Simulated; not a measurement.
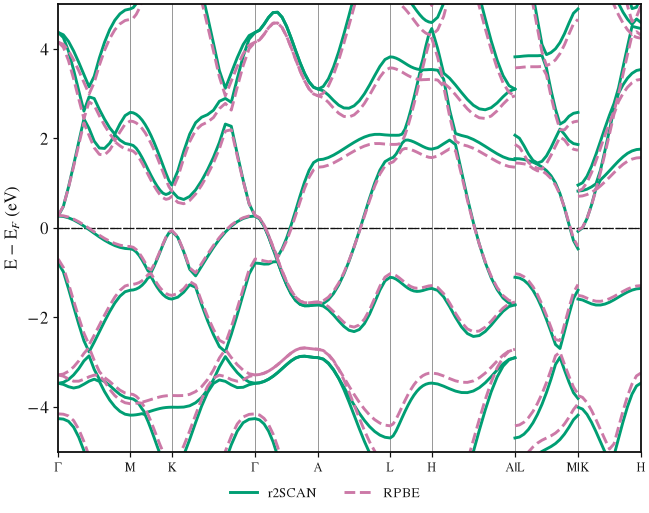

Band structures of MoP, space group P-6m2 (No. 187), 2 atoms in the cell (a = 3.223 Å, c = 3.191 Å (hexagonal axes)), by two methods on the same cell. Each is counted from its own Fermi level.

Question: How do the methods compare?

Answer: Both give a metal. Levels within 1 eV of the Fermi level in either run differ by 0.05 eV on average and by 0.14 eV at most (between Γ and A). Filled levels 1 to 5 eV under it lie 0.16 eV deeper on average in r2SCAN than in RPBE.

Settings. r2SCAN: built-in PAW, no spin polarisation, no spin-orbit coupling, 10×10×8 k mesh, 500 eV cutoff, Fermi-Dirac smearing of 0.05 eV. RPBE: built-in PAW, no spin polarisation, no spin-orbit coupling, 10×10×8 k mesh, 420 eV cutoff, Fermi-Dirac smearing of 0.05 eV.

Bands are joined in order of energy. The cell is at 5 GPa in RPBE and 1 GPa in r2SCAN. The PAW data sets were made with another functional. The k mesh is thin for a metal, so its Fermi level is uncertain.

Wall time of the runs with 2 atoms in the input: r2SCAN band structure, 6.1 s on 2 threads of Arm Neoverse V2; RPBE band structure, 12 s on 2 threads of Intel Xeon at 2.5 GHz (Skylake/Cascade Lake). This isn't a like-for-like benchmark. The hosts were shared, so the times are rough. The program was a development build.
